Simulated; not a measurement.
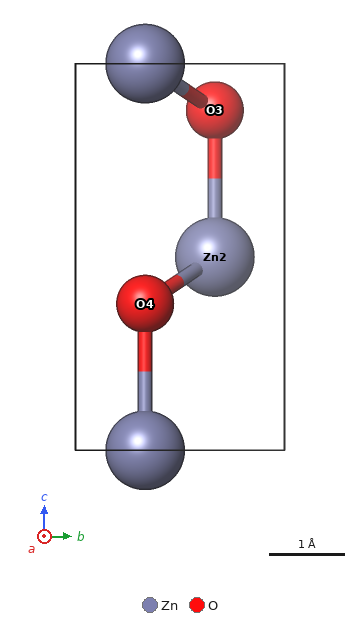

**Figure 1.** The structure of run A (ball-and-stick view of the cell of the calculation, along the a axis; atoms are numbered from 1 in the order of the input). Near neighbours in the crystal (not all of them lie inside the picture): Zn has 4 O at 1.97 to 1.98 Å; O has 4 Zn at 1.97 to 1.98 Å.

## What a change does: geometry relaxation on ZnO

System: ZnO (P6₃mc, 4 atoms in the cell).
Method of run A: Kohn-Sham DFT of a periodic cell, revPBE with D4, built-in PAW, no spin polarisation.

The structure derives from an entry of the Crystallography Open Database. Text and figures count atoms from 1; the logs count them from 0 in places.

### The input, run A
```yaml
crystal:
  lattice:
    - [3.249308, 0.0, 0.0]
    - [-1.624654, 2.8139832727, 0.0]
    - [0.0, 0.0, 5.205709]
  atoms:
    - { symbol: Zn, position: [0.6666666667, 0.3333333333, 0.0] }
    - { symbol: Zn, position: [0.3333333333, 0.6666666667, 0.5] }
    - { symbol: O, position: [0.3333333333, 0.6666666667, 0.87901] }
    - { symbol: O, position: [0.6666666667, 0.3333333333, 0.37901] }
hamiltonian:
  xc: revpbe
  pseudopotentials: { kind: paw }
  dispersion: d4
kpoints:
  mp_grid: { grid: [7, 7, 4] }
scf:
  occupations: { method: fermi_dirac, width: 0.05 }
output:
  forces: true
  stress: true
  eigenvalues: true
relax:
  f_tol: 0.01
  max_steps: 40
  cell: { stress_tol: 0.05 }
```

Launched with:
```bash
dft run input.yaml --threads 2 --pin off --max-ram 5632MiB --backend cpu --events-out ev --progress --plain --runs-dir out
```

Hardware: 2 threads of Arm Neoverse V1, 24 GiB of memory available, shared host.

### Output, shortened to warnings, some set-up lines, iterations and results (run A)
```
Basis set: ecut = 420 eV, 941 PW (Γ), exchange–correlation on 48×48×72 points (8 copies of the dense FFT grid, shifted against one another)
Symmetry: 12 space group operations
k-points: 24 of 196 (time reversal used)
Initial density: superposition of atomic densities (neutral atoms: chi_scale 0, normalization atom), corrected by the library's trained network
[...]
SCF iter   1: F=—  HF=-7785.699148 eV  |F-HF|=—  |Δ(HF+E_count)|=         —  Δρ=4.94e-3  dr2=7.83e-3  ethr=1.77e-3  ⟨swp⟩=6.0  Hψ=2329  notcnv=0
SCF iter   2: F=—  HF=-7785.698254 eV  |F-HF|=—  |Δ(HF+E_count)|=   8.94e-4  Δρ=1.24e-3  dr2=4.52e-4  ethr=2.18e-5  ⟨swp⟩=2.1  Hψ=1202  notcnv=0
SCF iter   3: F=—  HF=-7785.698152 eV  |F-HF|=—  |Δ(HF+E_count)|=   1.02e-4  Δρ=1.04e-3  dr2=3.28e-4  ethr=1.25e-6  ⟨swp⟩=2.0  Hψ=912  notcnv=0
SCF iter   4: F=—  HF=-7785.698191 eV  |F-HF|=—  |Δ(HF+E_count)|=   3.88e-5  Δρ=5.49e-4  dr2=1.87e-4  ethr=9.12e-7  ⟨swp⟩=3.0  Hψ=958  notcnv=0
SCF iter   5: F=—  HF=-7785.698169 eV  |F-HF|=—  |Δ(HF+E_count)|=   2.15e-5  Δρ=1.59e-4  dr2=1.78e-5  ethr=5.20e-7  ⟨swp⟩=2.3  Hψ=826  notcnv=0
[... 43 lines ...]
SCF iter   3: F=—  HF=-7785.700670 eV  |F-HF|=—  |Δ(HF+E_count)|=   7.70e-9  Δρ=4.75e-6  dr2=2.36e-9  ethr=1.73e-11  ⟨swp⟩=2.0  Hψ=960  notcnv=0
SCF iter   4: F=—  HF=-7785.700670 eV  |F-HF|=—  |Δ(HF+E_count)|=   7.23e-9  Δρ=1.10e-6  dr2=3.44e-10  ethr=6.55e-12  ⟨swp⟩=2.0  Hψ=938  notcnv=0
SCF iter   5: F=-7785.700670 eV  HF=-7785.700670 eV  |F-HF|=5.73e-11  |Δ(HF+E_count)|=  1.08e-10  Δρ=2.55e-7  dr2=3.71e-11  ethr=1.00e-12  ⟨swp⟩=3.0  Hψ=2355  notcnv=0
SCF 7 converged in 5 iterations: F = -7785.700670 eV  dr2 = 3.71e-11
relax step   7: F+E_penalty+E_count = -7785.70067018 eV  Δ(F+E_penalty+E_count) = -8.158e-5 eV  max|allowed force component| = 2.394e-5 eV/Å  Δτ_max = 0.0000 Å  P = +0.004 …
basis re-selected at this cell: Δ(F+E_penalty+E_count) = -8.158e-5 eV, ΔP = +0.001 GPa vs the last step (what re-selecting the basis moved, of the pressure what is left beyond the Pulay correction that the steps carried, after the strain that the cell walked since its last selection, with what the …
SCF converged after 5 iterations
Free energy (F): -7785.700670 eV
Harris-Foulkes:  -7785.700670 eV  (|F-HF|=5.73e-11)
Internal energy: -7785.700667 eV  (E = F + TS)
E sigma→0 (E₀):  -7785.700668 eV
Entropy (-TS):   -0.000003 eV (-0.001 meV/atom)
Fermi energy:    7.700789 eV
--- Per-component energies (eV) ---
  E_band       = 67.120104
  E_kinetic    = 612.147289
  E_local      = -4016.089986  (includes V_loc(G=0)·N_el)
  E_nonlocal   = 1334.438598
  E_hartree    = 1652.320611
  E_xc         = -421.003074
  E_vxc        = -289.372015  (∫ρ·V_xc dr)
  E_paw        = -3990.334201  (= ΣΔE_a)
  E_vpaw       = -878.649396  (= ΣTr[D̂ρ^β])
  E_aug_tail   = 0.004200  (compensation charges beyond the density's cutoff)
  E_ewald      = -2955.204037
  E_disp       = -1.835311  (pairwise vdW)
  E_core_change = -0.144755  (= ΣΔE_core)
  E_smearing   = -0.000003  (= −TS)
  E_closure    = 0.000000  (closes the sum)
  Σ components = -7785.700670   (vs F -7785.700670, Δ=0.00e0)
--- Forces (eV/Å), atoms counted from 1 ---
  atom   1  Zn    -0.00000000    -0.00000000     0.00002363
  atom   2  Zn     0.00000000     0.00000000     0.00002363
  atom   3  O     -0.00000000    -0.00000000    -0.00002425
  atom   4  O     -0.00000000     0.00000000    -0.00002425
  max |Σ_I F_I| component: 1.23e-6 eV/Å
--- Stress (GPa, compression-positive) ---
        0.001652       0.000000       0.000000
        0.000000       0.001652       0.000000
        0.000000       0.000000       0.008513
  P = ⅓ Tr σ = 0.0039 GPa (0.039 kbar)
--- Relaxed structure (5 steps of the walk, 5 accepted, 2 SCFs on fresh bases) ---
  F+E_penalty+E_count = -7785.70067018 eV   max|allowed force component| = 2.394e-5 eV/Å   (the final SCF, on the basis selected at the relaxed cell)
  cell:  # Å, volume = 47.9668 Å³
    - [3.2490120010235266, -3.6837712872024955e-33, 2.8779463181269496e-35]
    - [-1.6245060005117633, 2.8137269300868866, 4.077771339579648e-19]
    - [8.184083538240254e-34, 7.543645041624045e-19, 5.246951487670608]
  atoms:
[...]
```

For run B the input was changed thus:
```diff
-  dispersion: d4
+  dispersion: d3bj
```

What does this change do to the results?

The total energies belong to different models, so their difference says nothing on which is more stable or more accurate. The volume per atom goes from 11.99 to 12.08 Å³. The SCF takes 41 iterations over all geometry steps against 39.

### Output, shortened to warnings, some set-up lines, iterations and results (run B)
```
Basis set: ecut = 420 eV, 941 PW (Γ), exchange–correlation on 48×48×72 points (8 copies of the dense FFT grid, shifted against one another)
Symmetry: 12 space group operations
k-points: 24 of 196 (time reversal used)
Initial density: superposition of atomic densities (neutral atoms: chi_scale 0, normalization atom), corrected by the library's trained network
[...]
SCF iter   1: F=—  HF=-7785.613019 eV  |F-HF|=—  |Δ(HF+E_count)|=         —  Δρ=4.94e-3  dr2=7.83e-3  ethr=1.77e-3  ⟨swp⟩=6.0  Hψ=2329  notcnv=0
SCF iter   2: F=—  HF=-7785.612125 eV  |F-HF|=—  |Δ(HF+E_count)|=   8.94e-4  Δρ=1.24e-3  dr2=4.52e-4  ethr=2.18e-5  ⟨swp⟩=2.1  Hψ=1202  notcnv=0
SCF iter   3: F=—  HF=-7785.612024 eV  |F-HF|=—  |Δ(HF+E_count)|=   1.02e-4  Δρ=1.04e-3  dr2=3.28e-4  ethr=1.25e-6  ⟨swp⟩=2.0  Hψ=912  notcnv=0
SCF iter   4: F=—  HF=-7785.612062 eV  |F-HF|=—  |Δ(HF+E_count)|=   3.88e-5  Δρ=5.49e-4  dr2=1.87e-4  ethr=9.12e-7  ⟨swp⟩=3.0  Hψ=958  notcnv=0
SCF iter   5: F=—  HF=-7785.612041 eV  |F-HF|=—  |Δ(HF+E_count)|=   2.15e-5  Δρ=1.59e-4  dr2=1.78e-5  ethr=5.20e-7  ⟨swp⟩=2.3  Hψ=826  notcnv=0
[... 45 lines ...]
SCF iter   5: F=—  HF=-7785.617989 eV  |F-HF|=—  |Δ(HF+E_count)|=  6.01e-10  Δρ=1.80e-6  dr2=4.15e-10  ethr=5.29e-12  ⟨swp⟩=2.0  Hψ=887  notcnv=0
SCF iter   6: F=—  HF=-7785.617989 eV  |F-HF|=—  |Δ(HF+E_count)|=  5.25e-10  Δρ=1.14e-6  dr2=2.24e-10  ethr=1.15e-12  ⟨swp⟩=2.2  Hψ=889  notcnv=0
SCF iter   7: F=-7785.617989 eV  HF=-7785.617989 eV  |F-HF|=4.55e-12  |Δ(HF+E_count)|=  2.78e-10  Δρ=8.62e-8  dr2=2.71e-12  ethr=1.00e-12  ⟨swp⟩=3.1  Hψ=2290  notcnv=0
SCF 7 converged in 7 iterations: F = -7785.617989 eV  dr2 = 2.71e-12
relax step   7: F+E_penalty+E_count = -7785.61798910 eV  Δ(F+E_penalty+E_count) = -2.462e-5 eV  max|allowed force component| = 7.098e-5 eV/Å  Δτ_max = 0.0000 Å  P = +0.009 …
basis re-selected at this cell: Δ(F+E_penalty+E_count) = -2.462e-5 eV, ΔP = +0.003 GPa vs the last step (what re-selecting the basis moved, of the pressure what is left beyond the Pulay correction that the steps carried, after the strain that the cell walked since its last selection, with what the …
SCF converged after 7 iterations
Free energy (F): -7785.617989 eV
Harris-Foulkes:  -7785.617989 eV  (|F-HF|=4.55e-12)
Internal energy: -7785.617985 eV  (E = F + TS)
E sigma→0 (E₀):  -7785.617987 eV
Entropy (-TS):   -0.000004 eV (-0.001 meV/atom)
Fermi energy:    7.581923 eV
--- Per-component energies (eV) ---
  E_band       = 63.914978
  E_kinetic    = 611.731841
  E_local      = -4027.643007  (includes V_loc(G=0)·N_el)
  E_nonlocal   = 1334.402840
  E_hartree    = 1656.669842
  E_xc         = -420.847173
  E_vxc        = -289.149883  (∫ρ·V_xc dr)
  E_paw        = -3990.373917  (= ΣΔE_a)
  E_vpaw       = -878.770674  (= ΣTr[D̂ρ^β])
  E_aug_tail   = 0.004138  (compensation charges beyond the density's cutoff)
  E_ewald      = -2947.679871
  E_disp       = -1.737923  (pairwise vdW)
  E_core_change = -0.144755  (= ΣΔE_core)
  E_smearing   = -0.000004  (= −TS)
  E_closure    = 0.000000  (closes the sum)
  Σ components = -7785.617989   (vs F -7785.617989, Δ=0.00e0)
--- Forces (eV/Å), atoms counted from 1 ---
  atom   1  Zn     0.00000000    -0.00000000    -0.00006983
  atom   2  Zn     0.00000000     0.00000000    -0.00006983
  atom   3  O     -0.00000000    -0.00000000     0.00007213
  atom   4  O     -0.00000000     0.00000000     0.00007213
  max |Σ_I F_I| component: 4.59e-6 eV/Å
--- Stress (GPa, compression-positive) ---
        0.005927       0.000000       0.000000
        0.000000       0.005927       0.000000
        0.000000       0.000000       0.014785
  P = ⅓ Tr σ = 0.0089 GPa (0.089 kbar)
--- Relaxed structure (5 steps of the walk, 5 accepted, 2 SCFs on fresh bases) ---
  F+E_penalty+E_count = -7785.61798910 eV   max|allowed force component| = 7.098e-5 eV/Å   (the final SCF, on the basis selected at the relaxed cell)
  cell:  # Å, volume = 48.3357 Å³
    - [3.2567716940520413, 0.0, 3.7413302135650343e-34]
    - [-1.6283858470260206, 2.8204470213751494, 6.840404288269524e-19]
    - [5.0718264180643835e-34, 1.265435886290465e-18, 5.26213963164786]
  atoms:
[...]
```

### The two runs side by side

| quantity | run A | run B |
| --- | --- | --- |
| outcome | converged | converged |
| free energy per atom (eV) | −1946.4252 | −1946.4045 |
| gap on the mesh (eV) | 0.85 | 0.84 |
| pressure (GPa) | 0.00 | 0.01 |
| volume per atom (Å³) | 11.99 | 12.08 |
| largest force (eV/Å) | 0.000 | 0.000 |
| SCF iterations | 39 | 41 |
| irreducible k-points | 24 | 24 |
| wall time (shared host) | 13 s | 11 s |

For both runs: Points of doubt noted for this run: forces on files of another functional.
